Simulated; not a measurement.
**A bilayer of two TaS₂ sheets: a line through a two-coordinate scan**

How does the energy of a bilayer of two TaS₂ sheets (6 atoms in the cell) vary with slide of the upper layer along the long diagonal of the hexagonal surface cell, from S4 above S3, at distance between the facing planes of atoms = 3.21 Å?

Program: an electronic-structure code. Level of theory: DFT PBE+D3(BJ), scalar-relativistic, plane waves, PAW. These are calculated values, not measurements.

12 further runs of the same task are left out: 1 that didn't finish, 11 set aside as unsound or not needed.

## 1. The system as given

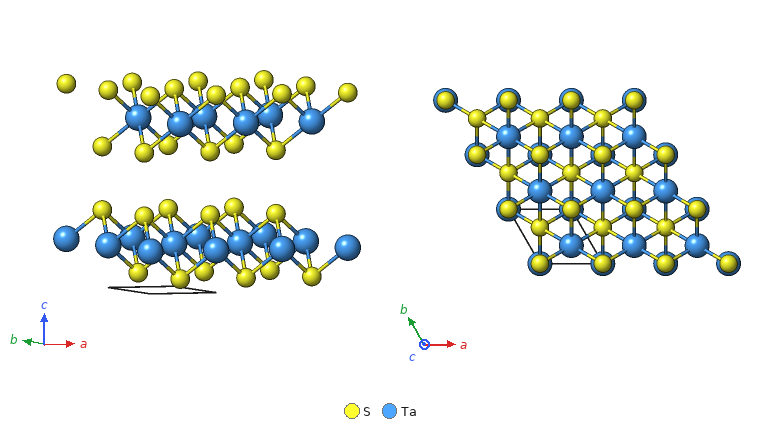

The starting structure, seen from the side (left, normal up) and from above (right) (sulfur yellow, tantalum blue; 3×3 surface cells (two deep in side views), with atoms on the cell's edges repeated; the outline under the slab is one cell, and the vacuum is left out).

Coordinates:

```
CELL_PARAMETERS angstrom
3.34353 0.00000 0.00000
-1.67177 2.89559 0.00000
0.00000 0.00000 23.67024
ATOMIC_POSITIONS crystal
S 0.66667 0.33333 0.19011
Ta 0.00000 0.00000 0.25528
S 0.33333 0.66667 0.32045
S 0.33333 0.66667 0.45606
Ta 0.66667 0.33333 0.52123
S 0.00000 0.00000 0.58640
```

This is the geometry of the first run shown, built on a cell relaxed beforehand with the same method.

## 2. What is varied

Atoms count from 1 in the order of the input.

The upper layer of a bilayer is slid along a line and lifted, both layers rigid.

- slide of the upper layer along the long diagonal of the hexagonal surface cell, from S4 above S3: 9 values from 0.00 to 5.15 Å, periodic
- distance between the facing planes of atoms: 6 values from 2.94 to 4.74 Å

Nothing else is relaxed. Energies count from the two layers apart. Points are written as (first, second).

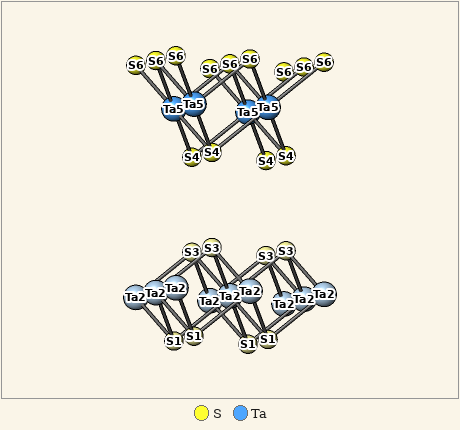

The geometry at (0.00 Å, 3.21 Å).

## 3. The run at (0.00 Å, 3.21 Å)

The cell repeats along c, and a dipole correction in the vacuum removes the field between the copies.

input.yaml

```yaml
crystal:
  lattice:
    - [3.3435339237, 0.0, 0.0]
    - [-1.6717669619, 2.8955853164, 0.0]
    - [0.0, 0.0, 23.6702361997]
  atoms:
    - { symbol: S, position: [0.6666666667, 0.3333333333, 0.1901121713] }
    - { symbol: Ta, position: [0.0, 0.0, 0.2552808936] }
    - { symbol: S, position: [0.3333333333, 0.6666666667, 0.320449616] }
    - { symbol: S, position: [0.3333333333, 0.6666666667, 0.4560629648] }
    - { symbol: Ta, position: [-0.3333333333, 0.3333333333, 0.5212316872] }
    - { symbol: S, position: [0.0, 1.0, 0.5864004095] }
basis:
  ecutwfc: 420
kpoints:
  mp_grid: { grid: [12, 12, 1] }
hamiltonian:
  xc: pbe
  dispersion: d3bj
scf:
  occupations: { method: gaussian, width: 0.1 }
output:
  forces: true
  eigenvalues: true
efield:
  axis: 3
  dipole_correction: true
  ramp_width: 0.04
```

On the command line:

```console
$ dft run input.yaml --threads 1 --pin off --max-ram 3072MiB --backend cpu --events-out ev --progress --plain --runs-dir out
```

Log (excerpt; [...] marks lines left out):

```text
Warning: RAYON_NUM_THREADS=1 ignored (pool sized by the plan → 1); use --threads N
[...]
Pseudopotentials: kind: paw
Pseudopotential: S, paw, valence charge 6, recommended cutoff 420 eV (normal), S.paw
Pseudopotential: Ta, paw, valence charge 13, recommended cutoff 420 eV (normal), Ta.paw
Functional definition: PBE
[...]
Crystal: 6 atoms, lattice volume = 229.163 Å³
Basis set: ecut = 420 eV, 4555 PW (Γ), exchange–correlation on 48×48×320 points (8 copies of the dense FFT grid, shifted against one another)
Bands: 31, of which v1, the nominal top of the filled ones, is band 25 counted from 1 (24 counted from 0)
Symmetry: 6 space group operations
k-points: 19 of 144 (time reversal used)
[...]
SCF iter   1: F=—  HF=-23480.920790 eV  |F-HF|=—  |Δ(HF+E_count)|=         —  Δρ=1.55e-3  dr2=7.64e-3  ethr=1.77e-3  p=-0.000 e·Å  D=-1.63e-5 V/Å  ΔV_dip=0.00 eV  dr2_dipole=1.19e-7  V_vac-E_F(+/−)=5.37/5.37 eV  ⟨swp⟩=7.6  Hψ=3010  notcnv=0  defer=2
[...]
SCF iter   6: F=-23480.920417 eV  HF=-23480.920417 eV  |F-HF|=1.34e-8  |Δ(HF+E_count)|=   1.85e-7  Δρ=2.73e-6  dr2=2.08e-8  ethr=2.00e-10  p=-0.000 e·Å  D=-1.80e-6 V/Å  ΔV_dip=0.00 eV  dr2_dipole=8.27e-11  V_vac-E_F(+/−)=5.08/5.08 eV  ⟨swp⟩=13.2  Hψ=3343  notcnv=0
[...]
SCF converged after 6 iterations
Free energy (F): -23480.920417 eV
[...]
E sigma→0 (E₀):  -23480.912576 eV
Entropy (-TS):   -0.015682 eV (-2.614 meV/atom)
Fermi energy:    2.782626 eV
Dipole field:    D = -0.000013 V/Å  (p = -0.000017 e·Å, saw-weighted, corrected)
Work function:   Φ+ = 5.0766 eV   Φ− = 5.0763 eV
Levels:          The Fermi level and band energies are counted from a zero that moves with the ramp; work functions are not
[...]
--- Forces (eV/Å), atoms counted from 1 ---
  atom   1  S     -0.00000000    -0.00000000    -0.02570365
  atom   2  Ta     0.00000000    -0.00000000     0.11858947
  atom   3  S      0.00000000     0.00000000    -0.14052898
  atom   4  S     -0.00000000     0.00000000     0.14052345
  atom   5  Ta    -0.00000000     0.00000000    -0.11858367
  atom   6  S      0.00000000     0.00000000     0.02569002
[...]
--- Band table (eV; the first three rows and the last of 19) ---
[...]
```

Wall time 4.7 s (1 thread of Intel Xeon 6975P-C (Granite Rapids), shared host); peak memory 0.47 GiB.

From the log: work function 5.08 eV.

On the map this point reads −384 mJ/m².

## 4. Point (0.64 Å, 3.21 Å)

Changes to input.yaml since step 3:

```diff
@@ -9,5 +9,5 @@
     - { symbol: S, position: [0.3333333333, 0.6666666667, 0.320449616] }
-    - { symbol: S, position: [0.3333333333, 0.6666666667, 0.4560629648] }
-    - { symbol: Ta, position: [-0.3333333333, 0.3333333333, 0.5212316872] }
-    - { symbol: S, position: [0.0, 1.0, 0.5864004095] }
+    - { symbol: S, position: [0.4444444444, 0.5555555556, 0.4560629648] }
+    - { symbol: Ta, position: [-0.2222222222, 0.2222222222, 0.5212316872] }
+    - { symbol: S, position: [0.1111111111, 0.8888888889, 0.5864004095] }
 basis:
```

On the command line:

```console
$ dft run input.yaml --threads 1 --pin off --max-ram 3072MiB --backend cpu --events-out ev --progress --plain --runs-dir out
```

Log (excerpt; [...] marks lines left out):

```text
Warning: RAYON_NUM_THREADS=1 ignored (pool sized by the plan → 1); use --threads N
[...]
[... 4 set-up lines as earlier in the session ...]
[...]
Crystal: 6 atoms, lattice volume = 229.163 Å³
Basis set: ecut = 420 eV, 4555 PW (Γ), exchange–correlation on 48×48×320 points (8 copies of the dense FFT grid, shifted against one another)
Bands: 31, of which v1, the nominal top of the filled ones, is band 25 counted from 1 (24 counted from 0)
Symmetry: 2 space group operations
k-points: 43 of 144 (time reversal used)
[...]
SCF converged after 6 iterations
Free energy (F): -23480.937279 eV
[...]
E sigma→0 (E₀):  -23480.929528 eV
Entropy (-TS):   -0.015503 eV (-2.584 meV/atom)
Fermi energy:    2.783583 eV
Dipole field:    D = -0.000002 V/Å  (p = -0.000003 e·Å, saw-weighted, corrected)
Work function:   Φ+ = 5.0697 eV   Φ− = 5.0697 eV
Levels:          The Fermi level and band energies are counted from a zero that moves with the ramp; work functions are not
[...]
--- Forces (eV/Å), atoms counted from 1 ---
  atom   1  S     -0.01087631     0.00627944    -0.01722505
  atom   2  Ta    -0.01000105     0.00577411     0.11095436
  atom   3  S     -0.01948476     0.01124953    -0.08461325
  atom   4  S      0.01948545    -0.01124993     0.08460238
  atom   5  Ta     0.01000107    -0.00577412    -0.11094443
  atom   6  S      0.01087568    -0.00627908     0.01721671
[...]
--- Band table (eV; the first three rows and the last of 43) ---
[...]
```

Wall time 10 s (1 thread of Intel Xeon 6975P-C (Granite Rapids), shared host); peak memory 0.6 GiB.

This gives work function 5.07 eV.

On the map this point reads −412 mJ/m².

## 5. Grid point (1.29 Å, 3.21 Å)

Changes to input.yaml since step 4:

```diff
@@ -9,5 +9,5 @@
     - { symbol: S, position: [0.3333333333, 0.6666666667, 0.320449616] }
-    - { symbol: S, position: [0.4444444444, 0.5555555556, 0.4560629648] }
-    - { symbol: Ta, position: [-0.2222222222, 0.2222222222, 0.5212316872] }
-    - { symbol: S, position: [0.1111111111, 0.8888888889, 0.5864004095] }
+    - { symbol: S, position: [0.5555555556, 0.4444444444, 0.4560629648] }
+    - { symbol: Ta, position: [-0.1111111111, 0.1111111111, 0.5212316872] }
+    - { symbol: S, position: [0.2222222222, 0.7777777778, 0.5864004095] }
 basis:
```

On the command line:

```console
$ dft run input.yaml --threads 1 --pin off --max-ram 3072MiB --backend cpu --events-out ev --progress --plain --runs-dir out
```

Log (excerpt; [...] marks lines left out):

```text
[...]
SCF converged after 6 iterations
Free energy (F): -23480.967688 eV
[...]
E sigma→0 (E₀):  -23480.960119 eV
Entropy (-TS):   -0.015139 eV (-2.523 meV/atom)
Fermi energy:    2.780513 eV
Dipole field:    D = -0.000003 V/Å  (p = -0.000004 e·Å, saw-weighted, corrected)
Work function:   Φ+ = 5.0637 eV   Φ− = 5.0636 eV
Levels:          The Fermi level and band energies are counted from a zero that moves with the ramp; work functions are not
[...]
--- Forces (eV/Å), atoms counted from 1 ---
  atom   1  S     -0.00485406     0.00280249    -0.00586135
  atom   2  Ta    -0.00990484     0.00571856     0.10348336
  atom   3  S     -0.01812064     0.01046196     0.01202724
  atom   4  S      0.01812081    -0.01046205    -0.01203547
  atom   5  Ta     0.00990515    -0.00571874    -0.10346661
  atom   6  S      0.00485333    -0.00280207     0.00583557
[...]
--- Band table (eV; the first three rows and the last of 43) ---
[...]
```

Run time: 10 s. Hardware: 1 thread of Intel Xeon 6975P-C (Granite Rapids), shared host; peak memory 0.59 GiB.

This gives work function 5.06 eV.

Energy on the map's scale: −462 mJ/m².

## 6. Point (1.93 Å, 3.21 Å)

Changes to input.yaml since step 5:

```diff
@@ -9,5 +9,5 @@
     - { symbol: S, position: [0.3333333333, 0.6666666667, 0.320449616] }
-    - { symbol: S, position: [0.5555555556, 0.4444444444, 0.4560629648] }
-    - { symbol: Ta, position: [-0.1111111111, 0.1111111111, 0.5212316872] }
-    - { symbol: S, position: [0.2222222222, 0.7777777778, 0.5864004095] }
+    - { symbol: S, position: [0.6666666667, 0.3333333333, 0.4560629648] }
+    - { symbol: Ta, position: [0.0, 0.0, 0.5212316872] }
+    - { symbol: S, position: [0.3333333333, 0.6666666667, 0.5864004095] }
 basis:
```

On the command line:

```console
$ dft run input.yaml --threads 1 --pin off --max-ram 3072MiB --backend cpu --events-out ev --progress --plain --runs-dir out
```

Log (excerpt; [...] marks lines left out):

```text
[...]
SCF converged after 6 iterations
Free energy (F): -23480.979675 eV
[...]
E sigma→0 (E₀):  -23480.972168 eV
Entropy (-TS):   -0.015014 eV (-2.502 meV/atom)
Fermi energy:    2.778467 eV
Dipole field:    D = -0.000005 V/Å  (p = -0.000006 e·Å, saw-weighted, corrected)
Work function:   Φ+ = 5.0628 eV   Φ− = 5.0627 eV
Levels:          The Fermi level and band energies are counted from a zero that moves with the ramp; work functions are not
[...]
--- Forces (eV/Å), atoms counted from 1 ---
  atom   1  S     -0.00000000    -0.00000000    -0.00250853
  atom   2  Ta     0.00000000     0.00000000     0.10270258
  atom   3  S      0.00000000     0.00000000     0.04841737
  atom   4  S     -0.00000000    -0.00000000    -0.04842735
  atom   5  Ta     0.00000000     0.00000000    -0.10269799
  atom   6  S      0.00000000     0.00000000     0.00249789
[...]
--- Band table (eV; the first three rows and the last of 19) ---
[...]
```

Run time: 4.8 s. Hardware: 1 thread of Intel Xeon 6975P-C (Granite Rapids), shared host; peak memory 0.5 GiB.

This gives work function 5.06 eV.

That is −482 mJ/m² from the zero.

(Part 1 of 2 ends here.)
